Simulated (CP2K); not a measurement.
## Single-point calculation, with input and output: YHSe

- system: YHSe (P-6m2, 3 atoms in the cell)
- method: DFT, PBE, Gaussian and plane waves, basis DZVP-MOLOPT-SR-GTH, GTH potentials (CP2K 2026.2)

The structure derives from a Materials Project entry. The geometry comes from this level: r2SCAN (a point of a series of volumes). It belongs to a series of runs on one base structure; here: volume -12%.

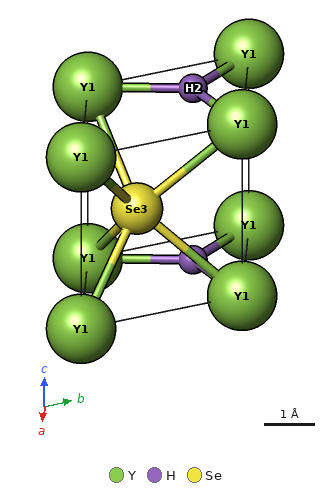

Fig. 1: The input geometry (ball-and-stick view of the cell of the calculation, seen at an oblique angle; atoms are numbered from 1 in the order of the input).

## Input file
```
&GLOBAL
 PROJECT run
 RUN_TYPE ENERGY_FORCE
 PRINT_LEVEL LOW
&END GLOBAL
&FORCE_EVAL
 METHOD QS
 STRESS_TENSOR ANALYTICAL
 &DFT
  BASIS_SET_FILE_NAME BASIS_MOLOPT
  POTENTIAL_FILE_NAME GTH_POTENTIALS
  &QS
   EXTRAPOLATION USE_GUESS
  &END QS
  &MGRID
   CUTOFF 350
   REL_CUTOFF 50
  &END MGRID
  &XC
   &XC_FUNCTIONAL PBE
   &END XC_FUNCTIONAL
  &END XC
  &KPOINTS
   SCHEME MONKHORST-PACK 5 5 5
   SYMMETRY F
   FULL_GRID F
  &END KPOINTS
  &SCF
   ADDED_MOS 9
   EPS_SCF 1e-6
   MAX_SCF 80
   &DIAGONALIZATION
   &END DIAGONALIZATION
   &MIXING
    METHOD BROYDEN_MIXING
    ALPHA 0.3
   &END MIXING
   &SMEAR
    METHOD FERMI_DIRAC
    ELECTRONIC_TEMPERATURE [K] 232
   &END SMEAR
   &PRINT
    &ITERATION_INFO
    &END ITERATION_INFO
   &END PRINT
  &END SCF
 &END DFT
 &SUBSYS
  &CELL
   A 3.67878523 0.00000000 0.00000000
   B -1.83939262 3.18592147 0.00000000
   C 0.00000000 -0.00000000 3.75527628
  &END CELL
  &COORD
   SCALED
   Y -0.00000000 -0.00000000 -0.00000000
   H 0.33333333 0.66666667 0.00000000
   Se 0.66666667 0.33333333 0.50000000
  &END COORD
  &KIND Y
   BASIS_SET DZVP-MOLOPT-SR-GTH
   POTENTIAL GTH-PBE
  &END KIND
  &KIND H
   BASIS_SET DZVP-MOLOPT-SR-GTH
   POTENTIAL GTH-PBE
  &END KIND
  &KIND Se
   BASIS_SET DZVP-MOLOPT-SR-GTH
   POTENTIAL GTH-PBE
  &END KIND
 &END SUBSYS
 &PRINT
  &STRESS_TENSOR
  &END STRESS_TENSOR
  &FORCES
  &END FORCES
 &END PRINT
&END FORCE_EVAL
```

Command:
```bash
cp2k.psmp -i run.inp
```

## What the program printed
```
16s3rj

 CP2K| version string:                                       CP2K version 2026.2
 CP2K|            -lib tblite libvori libbqb
 CP2K| Input file name                                                   run.inp

 GLOBAL| Force Environment number                                              1
 GLOBAL| Cholesky decomposition library                                ScaLAPACK
 GLOBAL| Direct generalized diagonalization requested                          F
 GLOBAL| Matrix multiplication library                                 ScaLAPACK

 GENERATE|  Preliminary Number of Bonds generated:                             0
 GENERATE|  Achieved consistency in connectivity generation.

 *******************************************************************************
 *******************************************************************************
 **                                                                           **
 **     #####                         ##              ##                      **
 **    ##   ##            ##          ##              ##                      **
 **   ##     ##                       ##            ######                    **
 **   ##     ##  ##   ##  ##   #####  ##  ##   ####   ##    #####    #####    **
 **   ##     ##  ##   ##  ##  ##      ## ##   ##      ##   ##   ##  ##   ##   **
 **   ##  ## ##  ##   ##  ##  ##      ####     ###    ##   ######   ######    **
 **    ##  ###   ##   ##  ##  ##      ## ##      ##   ##   ##       ##        **
 **     #######   #####   ##   #####  ##  ##  ####    ##    #####   ##        **
 **           ##                                                    ##        **
 **                                                                           **
 **                                                ... make the atoms dance   **
 **                                                                           **
 **                      J. Chem. Phys. 152, 194103 (2020)                    **
 **                                                                           **
 *******************************************************************************

 TOTAL NUMBERS AND MAXIMUM NUMBERS

  Total number of            - Atomic kinds:                                   3
                             - Atoms:                                          3
                             - Shell sets:                                     3
                             - Shells:                                        16
                             - Primitive Cartesian functions:                 16
                             - Cartesian basis functions:                     50
                             - Spherical basis functions:                     44

  Maximum angular momentum of- Orbital basis functions:                        3
                             - Local part of the GTH pseudopotential:          2
                             - Non-local part of the GTH pseudopotential:      4

 SCF PARAMETERS         Density guess:                                    ATOMIC
                        --------------------------------------------------------
                        max_scf:                                              80
                        max_scf_history:                                       0
                        max_diis:                                              4
                        --------------------------------------------------------
                        eps_scf:                                        1.00E-06
                        eps_scf_history:                                0.00E+00
                        eps_diis:                                       1.00E-01
                        eps_eigval:                                     1.00E-05
                        --------------------------------------------------------
                        level_shift [a.u.]:                             0.000000
                        added MOs                                         9    0
                        --------------------------------------------------------
                        Mixing method:                            BROYDEN_MIXING
                                                charge density mixing in g-space
                        --------------------------------------------------------
                        Smear method:                                FERMI_DIRAC
                        Electronic temperature [K]:                        232.0
                        Electronic temperature [a.u.]:                  7.35E-04
                        Accuracy threshold:                             1.00E-10
                        --------------------------------------------------------
                        No outer SCF

 Extrapolation method: initial_guess

 Number of electrons:                                                         18
 Number of occupied orbitals:                                                  9
 Number of molecular orbitals:                                                18

 Number of orbital functions:                                                 44
 Number of independent orbital functions:                                     44

 SCF WAVEFUNCTION OPTIMIZATION

  ------------------------------------------------------------------------------
     1 NoMix/Diag. 0.30E+00    1.3     2.07040143       -48.8152965792 -4.88E+01
     2 Broy./Diag. 0.30E+00    1.9     0.03412210       -48.4988680222  3.16E-01
     3 Broy./Diag. 0.30E+00    1.9     0.03239536       -48.4795960695  1.93E-02
     4 Broy./Diag. 0.30E+00    1.9     0.00767872       -48.4696354869  9.96E-03
     5 Broy./Diag. 0.30E+00    1.9     0.00046857       -48.4739264696 -4.29E-03
     6 Broy./Diag. 0.30E+00    1.9     0.00031431       -48.4731643193  7.62E-04
     7 Broy./Diag. 0.30E+00    1.9     0.00002375       -48.4728511063  3.13E-04
     8 Broy./Diag. 0.30E+00    1.9     0.00002694       -48.4729692670 -1.18E-04
     9 Broy./Diag. 0.30E+00    1.9     0.00000247       -48.4730201582 -5.09E-05
    10 Broy./Diag. 0.30E+00    1.9     0.00000079       -48.4730249670 -4.81E-06

  *** SCF run converged in    10 steps ***

  Electronic density on regular grids:        -18.0000000000        0.0000000000
  Core density on regular grids:               17.9999999979       -0.0000000021
  Total charge density on r-space grids:       -0.0000000020
  Total charge density g-space grids:          -0.0000000020

  Overlap energy of the core charge distribution:               0.00000000000117
  Self energy of the core charge distribution:                -93.18298392666853
  Core Hamiltonian energy:                                     21.09631642417418
  Hartree energy:                                              31.30166077581589
  Exchange-correlation energy:                                 -7.68801824036679
  Electronic entropic energy:                                  -0.00000000000000
  Fermi energy:                                                 0.36034082154567

  Total energy:                                               -48.47302496704408
  Total energy (extrapolated to T->0):                        -48.47302496704408

 ENERGY| Total FORCE_EVAL ( QS ) energy [hartree]            -48.473024481167919

 FORCES| Atomic forces [hartree/bohr]
 FORCES|   Atom     x               y               z               |f|
 FORCES|      1 -2.18808230E-08  1.89413382E-07  5.50039339E-16   1.90673018E-07
 FORCES|      2  4.90457381E-08 -7.54413158E-08 -3.47976264E-16   8.99826459E-08
 FORCES|      3  6.80625683E-09 -1.33596396E-07 -5.74438244E-15   1.33769660E-07
 FORCES| Sum     3.39711720E-08 -1.96243291E-08 -5.54231937E-15
 FORCES| Total atomic force                                       3.92320636E-08

 STRESS| Analytical stress tensor [bar]
 STRESS|                        x                   y                   z
 STRESS|      x        1.42142039566E+05   7.76254653504E-01   6.29453699125E-09
 STRESS|      y        7.76254653504E-01   1.42143151612E+05  -5.11628338068E-09
 STRESS|      z        6.29453699125E-09  -5.11628338068E-09   1.41640759621E+05
 STRESS| 1/3 Trace                                             1.41975316933E+05
 STRESS| Determinant                                           2.86178320363E+15

 STRESS| Eigenvectors and eigenvalues of the analytical stress tensor [bar]
 STRESS|                        1                   2                   3
 STRESS| Eigenvalues   1.41640759621E+05   1.42141640742E+05   1.42143550436E+05
 STRESS|      x          -0.000000000013      0.889470707194      0.456992189258
 STRESS|      y           0.000000000010     -0.456992189258      0.889470707194
 STRESS|      z           1.000000000000      0.000000000016     -0.000000000003
```

## Key numbers

```csv
quantity,value
outcome,converged
space group (tolerance 0.01 Å),P-6m2 (187)
free energy,−1319.0182 eV
pressure,14.20 GPa
largest force (length of the vector),under 0.001 eV/Å
hardware,"2 threads of Arm Neoverse V1, 24 GiB of memory available, shared host"
wall time,26 s (CPU time 44 s)
peak memory,0.29 GiB
```

## Remarks

The cell is under a pressure of 14.2 GPa at this level, so it is not at its volume of zero pressure.
